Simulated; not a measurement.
```
In Se
1.0
     4.00836    0.00000    0.00000
    -2.00418    3.47134    0.00000
     0.00000    0.00000   16.86629
In Se
4 4
Direct
  0.00000 0.00000 0.58231
  0.00000 0.00000 0.41769
  0.33333 0.66667 0.91769
  0.33333 0.66667 0.08231
  0.66667 0.33333 0.84194
  0.66667 0.33333 0.15806
  0.33333 0.66667 0.65805
  0.33333 0.66667 0.34195
```

Space group P-6m2; a cell that goes back to a database of computed crystals (as listed there, or changed since), not necessarily the ambient phase.

Computed with an electronic-structure code, DFT PBEsol, scalar-relativistic, plane waves, PAW.

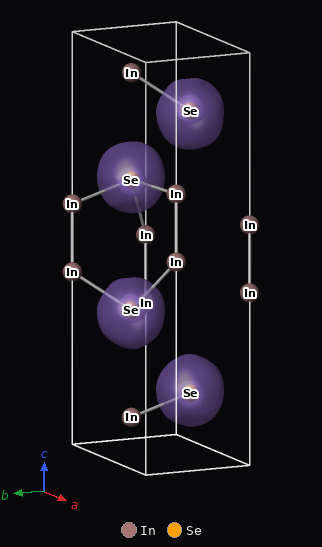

InSe. Isosurface of the electron localisation function at 0.65 (purple), seen at an oblique angle. Core shells and regions of very low density are left out. Sticks mark near contacts.

In a PAW calculation such maps are meaningful between the atoms, not at the nuclei.

### What do the ELF domains correspond to?

At this value the surface marks out four regions wrapped around Se (the valence shell of each), counted in one cell of 8 atoms. Any copies at cell faces, edges or corners count once. Profiles from the grid: In–Se (2.64 Å): the ELF is about 0.50 at the midpoint. In–In (2.78 Å): the ELF reaches about 0.55 near the midpoint.

### Does the calculation make it a metal, or give it a gap?

It is gapped, with a Kohn–Sham gap of 0.37 eV at the computed k-points (the band edges may lie off the mesh, which would make the gap smaller).

Timing: the PBEsol single point behind this (8 atoms in its input) took 49 s (wall time) on 4 threads of Intel Xeon 6975P-C (Granite Rapids), with a peak memory of 1.7 GiB. The command was `dft run input.yaml --threads 4 --pin off --max-ram 10240MiB --backend cpu --events-out ev --progress --plain --runs-dir out`. The host was shared with other jobs. The program was a development build.
